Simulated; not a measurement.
# Calculations on TaN

**1. One mode**

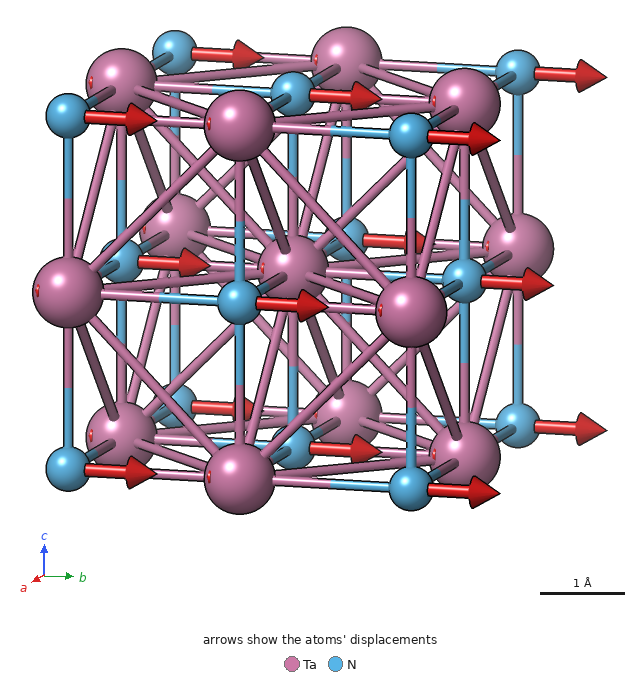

One vibrational mode of crystalline TaN relaxed at 20 GPa at the zone centre. The red arrows are the displacements of the atoms (eigenvector over the root of the mass), of arbitrary overall length and sign. A ball-and-stick model of the conventional cell (4 times the calculation's cell), seen slightly off an axis. Lengths and directions refer to the drawn axes.

These are results of DFT LDA, scalar-relativistic, plane waves, PAW, not measurements.

Input file:
```yaml
crystal:
  lattice:
    - [0.0, 2.1401714749, 2.1401714749]
    - [2.1401714749, 0.0, 2.1401714749]
    - [2.1401714749, 2.1401714749, 0.0]
  atoms:
    - { symbol: Ta, position: [0.5, 0.5, 0.5] }
    - { symbol: "N", position: [0.0, 0.0, 0.0] }
basis:
  ecutwfc: 420
kpoints:
  mp_grid: { grid: [16, 16, 16] }
hamiltonian:
  xc: lda
scf:
  occupations: { method: fermi_dirac, width: 0.15 }
output:
  eigenvalues: true
phonons:
  method: dfpt
  eigenvectors: true
```

Launched with:
```bash
dft run input.yaml --threads 1 --pin off --max-ram 3072MiB --backend cpu --events-out ev --progress --plain --runs-dir out
```

The frequencies depend somewhat on the k-mesh and the smearing.

> Give the symmetry, activity and frequency of this mode.

This is the T₁u mode (triply degenerate; one member of the set is drawn) at 485 cm⁻¹, the only optical level, infrared-active by symmetry. The N sublattice moves against the Ta sublattice, along b; it stretches short N–Ta bonds (2.14 Å); the kinetic energy is shared as N 93 %, Ta 7 %. In this calculation the crystal has no gap, so free carriers would screen its infrared response.

**2. One mode**

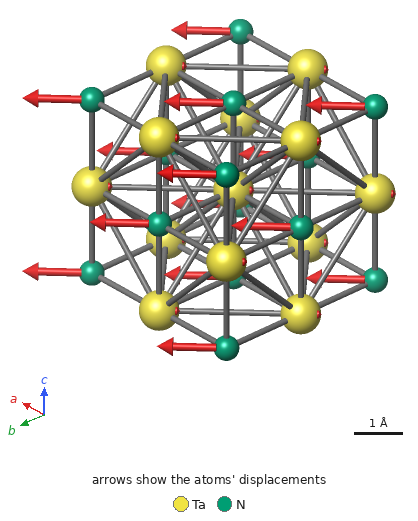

One vibrational mode of a crystal of TaN relaxed at 25 GPa at the zone centre. The red arrows give the relative displacements of the atoms. Style: ball-and-stick. Shown: the conventional cell (4 times the calculation's cell), from a free direction. Lengths and directions refer to the drawn axes.

Theory: DFT LDA, scalar-relativistic, plane waves, PAW. (plane-wave cutoff 420 eV; k-point mesh 16 × 16 × 16; occupations fermi dirac; smearing width 0.15 eV; target pressure 25 GPa; no spin polarisation)

The frequencies depend somewhat on the k-mesh and the smearing.

Question: Describe the mode and give its frequency.

Answer: This is the T₁u mode (triply degenerate; one member of the set is drawn) at 15.0 THz, the only optical level, infrared-active by symmetry. The N sublattice moves against the Ta sublattice, along [1 1 0]; the kinetic energy is shared as N 93 %, Ta 7 %. In this calculation the crystal has no gap, so free carriers would screen its infrared response.

**3. Softest mode**

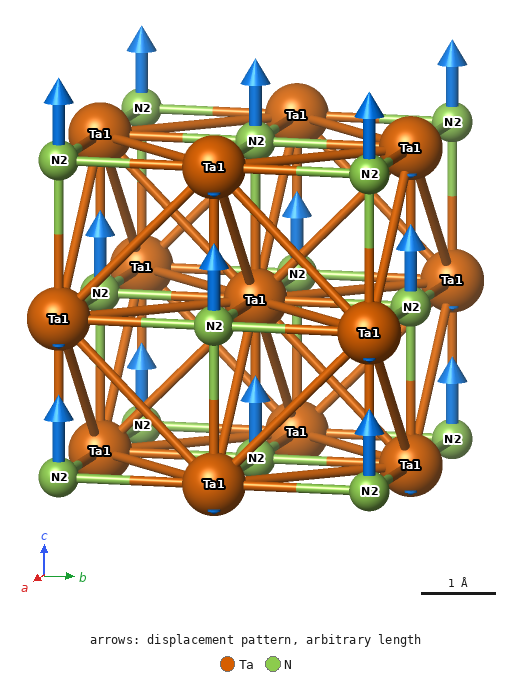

The lowest optical mode of crystalline TaN relaxed at −1 GPa, space group Fm-3m (No. 225), at the zone centre. The blue arrows give the relative displacements of the atoms. The picture is a ball-and-stick view of the conventional cell (4 times the calculation's cell), seen slightly off an axis. Lengths and directions refer to the drawn axes.

These are results of DFT LDA, scalar-relativistic, plane waves, PAW, not measurements. Settings: plane-wave cutoff 420 eV; k-point mesh 16 × 16 × 16; occupations fermi dirac; smearing width 0.15 eV; target pressure -1 GPa; no spin polarisation.

The frequencies depend somewhat on the k-mesh and the smearing.

Is this crystal at a minimum with respect to the drawn distortion?

Yes: this softest mode has a real frequency, and so have all others here. That speaks for this wave vector alone: the rest of the zone isn't judged here. This is the T₁u mode (triply degenerate; one member of the set is drawn) at 420 cm⁻¹, the only optical level, infrared-active by symmetry. The N sublattice moves against the Ta sublattice, along c; it stretches short N–Ta bonds (2.18 Å); the kinetic energy is shared as N 93 %, Ta 7 %. In this calculation the crystal has no gap, so free carriers would screen its infrared response.

Timing: 3 timed runs behind this (LDA phonon) took 59 to 68 s of wall time each, on one thread of Intel Xeon at 2.5 GHz (Skylake/Cascade Lake). The hosts were shared with other jobs. The program was a development build.
